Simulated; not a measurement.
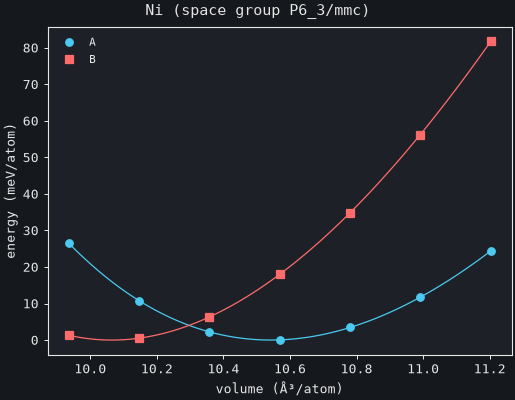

The picture above shows the energy against volume, with one curve for each functional, for Ni (space group P6_3/mmc). The labels are replaced by letters. In alphabetical order the cases are: LDA; r2SCAN.

Method: plane-wave DFT, collinear spins; energies at scaled volumes of the given cell, shape and fractions fixed, counted from the fit's minimum, third-order Birch-Murnaghan fit. All runs: collinear spin.

- k mesh: 12×12×7
- occupations: Fermi–Dirac
- smearing width: 0.05 eV
- potentials: built-in PAW

Which letter stands for which functional?

A: r2SCAN; B: LDA.

Note: state may lie high (r2SCAN); the atomic fractions, and in a volume scan the shape, are frozen while scaling, which makes layered, chain and framework solids too stiff.

Time and hardware: 16 timed runs behind this (inputs of 2 atoms) took 4.7 s to 1.7 min of wall time each (median 14 s), on 2 threads of Arm Neoverse V1 or Intel Xeon Platinum 8259CL (Skylake/Cascade Lake). The hosts were shared with other jobs. The program was a development build.
